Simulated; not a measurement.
System: GaSb.

Input file:

```
crystal:
  lattice:
    - [0.0, 3.1068719571, 3.1068719571]
    - [3.1068719571, 0.0, 3.1068719571]
    - [3.1068719571, 3.1068719571, 0.0]
  atoms:
    - { symbol: Ga, position: [0.0, 0.0, 0.0] }
    - { symbol: Sb, position: [0.25, 0.25, 0.25] }
basis:
  ecutwfc: 500
kpoints:
  mp_grid: { grid: [16, 16, 16] }
  band_path:
    path:
      - [[0.0, 0.0, 0.0], [-0.5, -0.5, 0.0], [-0.375, -0.375, 0.25]]
      - [[-0.375, 0.0, 0.375], [0.0, 0.0, 0.0], [0.0, 0.0, 0.5], [-0.5, -0.25, 0.25], [-0.5, -0.5, 0.0]]
    npoints: 14
hamiltonian:
  xc: r2scan
scf:
  occupations: { method: gaussian, width: 0.1 }
  n_extra_bands: 6
output:
  forces: true
  stress: true
  eigenvalues: true
  populations: true
  dos: { projected: true, de: 0.02, nscf_kmesh: { grid: [20, 20, 20] } }
  bader: true
  write_density: true
  write_potential: true
  elf: true
  volumetric_format: npy
```

Run with:

```sh
dft run input.yaml --threads 1 --pin off --max-ram 2560MiB --backend cpu --events-out ev --progress --plain --runs-dir out
```

Below, planes, directions and counts refer to the conventional cell (a = 6.21 Å, b = 6.21 Å, c = 6.21 Å, α = 90.00°, β = 90.00°, γ = 90.00°).

Space group F-43m; a structure taken from a database or generated by program, which may or may not match a known phase.

All numbers below come from DFT r2SCAN, scalar-relativistic, plane waves, PAW.

> What will maps of the valence pseudo-density and electron localisation function show?

Ga–Sb (2.69 Å): ρ is about 0.4 e/Å³ halfway; the ELF peaks at about 0.75 between the atoms.
Bader's partition of the density gives Ga +0.37 and Sb −0.37 e.

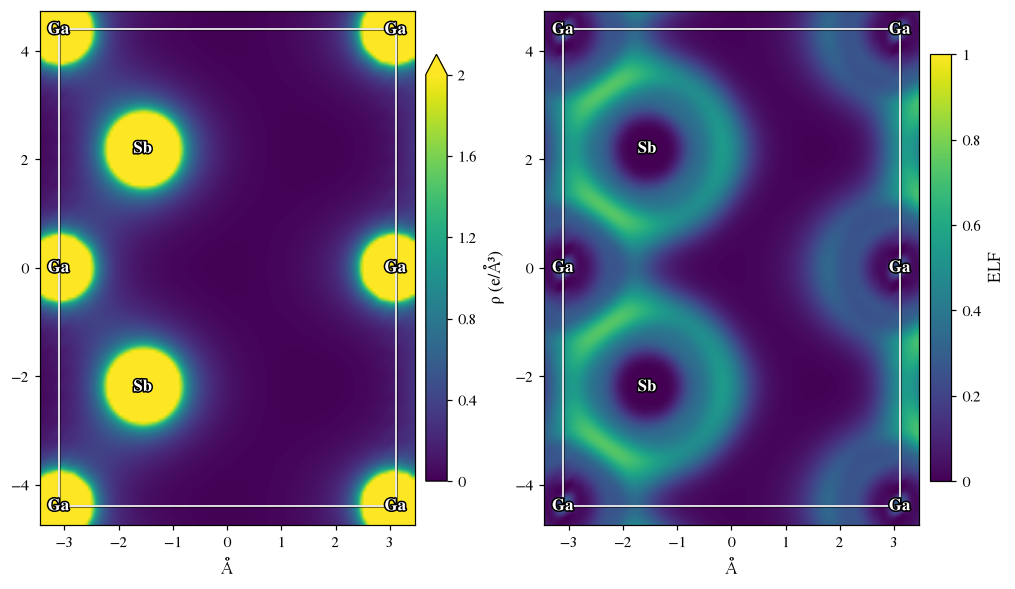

Computed valence pseudo-density and electron localisation function on the (110) plane of the conventional cell, in this order. 

In a PAW calculation such maps are meaningful between the atoms, not at the nuclei.

Run time: the r2SCAN single point behind this (2 atoms in its input) took 98 s (wall time) on one thread of Intel Xeon at 2.7 GHz, with a peak memory of 0.69 GiB. The host was shared with other jobs. The program was a development build.
